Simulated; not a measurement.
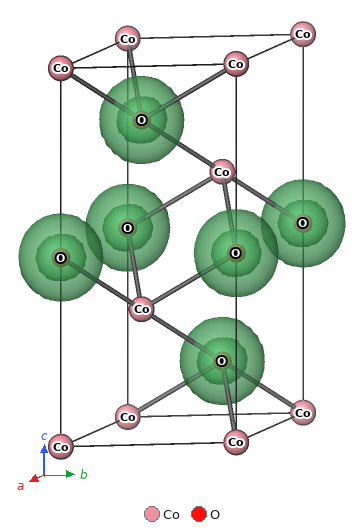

Figure. CoO. Isosurface of the ELF at 0.75 (green), seen slightly off an axis. Only the valence region is drawn (cores and ρ < 0.01 e/Å³ removed). Sticks mark near contacts.

Space group R-3m; a cell that goes back to a database of computed crystals (as listed there, or changed since), not necessarily the ambient phase; spin-polarised.

The calculation used DFT PBEsol, scalar-relativistic, plane waves, PAW.

In a PAW calculation such maps are meaningful between the atoms, not at the nuclei.

**Describe the localisation domains.**

The surface consists of three regions wrapped around O (the valence shell of each), counted in one cell of 6 atoms. Regions shared between cells count once.

Values along some short contacts:
Co–O (2.08 Å): the ELF peaks at about 0.80 in the valence shell of O, 0.6 Å from its nucleus, and is about 0.15 at the midpoint: no shared electron pair shows on this line.

Cost: the PBEsol single point behind this (2 atoms in its input) took 1.9 min of wall time on 2 threads of Intel Xeon at 2.5 GHz (Skylake/Cascade Lake), with a peak memory of 0.93 GiB. The host was shared, so the time is rough. The program was a development build.
